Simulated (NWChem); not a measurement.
# HF/pcseg-2 run of C5H6 (SMILES C1=CCC=C1)

Aim: the electronic atomisation energy of C5H6 at HF/pcseg-2, from 3 runs. 

The calculation is run with NWChem 7.3.0.

**Measured values to compare with.**

NIST CCCBDB quotes, for the gas: dipole moment 0.42 D.

The results are compared with them further down.

## Step 1: The molecule

The species is C5H6 (11 atoms), meant as a singlet with charge 0. SMILES: `C1=CCC=C1`. The coordinates come from a PBE0-D4/def2-TZVP relaxation.

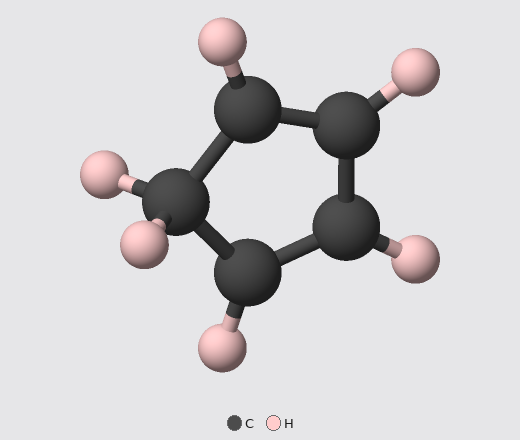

The structure, seen from a chosen angle (carbon dark grey, hydrogen pink).

## Step 2: A single-point energy at HF/pcseg-2

The input, mymol.nw:

```
start mymol
memory 2200 mb
charge 0

geometry units angstrom noautosym nocenter noautoz
C       -1.190900       0.435600      -0.253200
C       -0.728000       0.015400       0.934400
C        0.696000      -0.404800       0.781800
C        0.975900      -0.162000      -0.664000
C       -0.129400       0.325400      -1.248800
H       -2.189500       0.800700      -0.455900
H       -1.275300      -0.023600       1.866100
H        0.845500      -1.456900       1.058000
H        1.366100       0.173100       1.432000
H        1.927600      -0.357200      -1.138600
H       -0.232600       0.597500      -2.291400
end

basis spherical bse
C library pcseg-2
H library pcseg-2
end

scf
thresh 1e-08
maxiter 80
noprint "final vectors analysis"
end

task scf
```

Launch:

```sh
$ nwchem mymol.nw > mymol.out
```

The program printed:

```text
[...]
  functions       =   234
[...]
  wavefunction    = RHF
[...]
         Total SCF energy =   -192.850883319993
      One-electron energy =   -570.987782970988
      Two-electron energy =    220.722975925087
 Nuclear repulsion energy =    157.413923725908
        Time for solution =    162.6s
[...]
```

Wall time 2.7 min (1 thread of Intel Xeon 6975P-C (Granite Rapids), shared host); peak memory 0.11 GiB.

## Step 3: The C atom

The input, work.nw:

```
start work
title "C"
memory total 2200 mb
charge 0

geometry units angstrom noautosym nocenter noautoz
   C     0.000000    0.000000    0.000000
end

basis "ao basis" spherical bse
   * library pcseg-2
end

scf
   nopen 2
   uhf
   thresh 1e-08
   maxiter 80
   print low
end

task scf energy
```

Run the same way, it converges to -37.68907 Eh (log not shown).

## Step 4: The H atom at the same level

The input, mol.nw:

```
start mol
title "H"
memory total 2200 mb
geometry units angstroms noautosym nocenter noautoz
H     0.000000    0.000000    0.000000
end
basis spherical bse
* library pcseg-2
end
scf
doublet
uhf
thresh 1e-08
maxiter 80
noprint "final vectors analysis"
end
task scf energy
```

Launch:

```sh
$ nwchem mol.nw > mol.out
```

The program printed:

```text
[...]
  functions       =    14
[...]
  wavefunction    = UHF
[...]
         Total SCF energy =     -0.499878232836
      One electron energy =     -0.499878232836
      Two electron energy =     -0.000000000000
 Nuclear repulsion energy =      0.000000000000
                       Sz =      0.5000
                 Sz(Sz+1) =      0.7500
                      S^2 =      0.7500
[...]
```

Wall time 0.56 s (1 thread of Intel Xeon 6975P-C (Granite Rapids), shared host); peak memory 0.1 GiB.

## Step 5: Results

Level: HF/pcseg-2.

| quantity | value |
| --- | --- |
| molecule: total energy | -192.85088 Eh |
| molecule: dipole moment | 0.40 D |
| C atom: total energy | -37.68907 Eh |
| C atom: ⟨S²⟩ | 2.009 |
| H atom: total energy | -0.49988 Eh |
| H atom: dipole moment | 0.00 D |
| H atom: ⟨S²⟩ | 0.750 |
| electronic atomisation energy | 38.266 eV |

Taking the molecule apart into free atoms costs 38.27 eV (882 kcal/mol), before zero-point energy and without spin-orbit coupling. Hartree–Fock lacks the correlation of the bonding pairs, which as a rule makes this value much too low; in minimal bases other errors can mask that. Mulliken charges (molecule) run from -0.10 on C2 to +0.28 on C3; they depend strongly on the basis. At HF/pcseg-2: Experiment gives 0.42 D for the dipole moment (NIST CCCBDB), so the computed value is 0.02 D (4 %) too low.
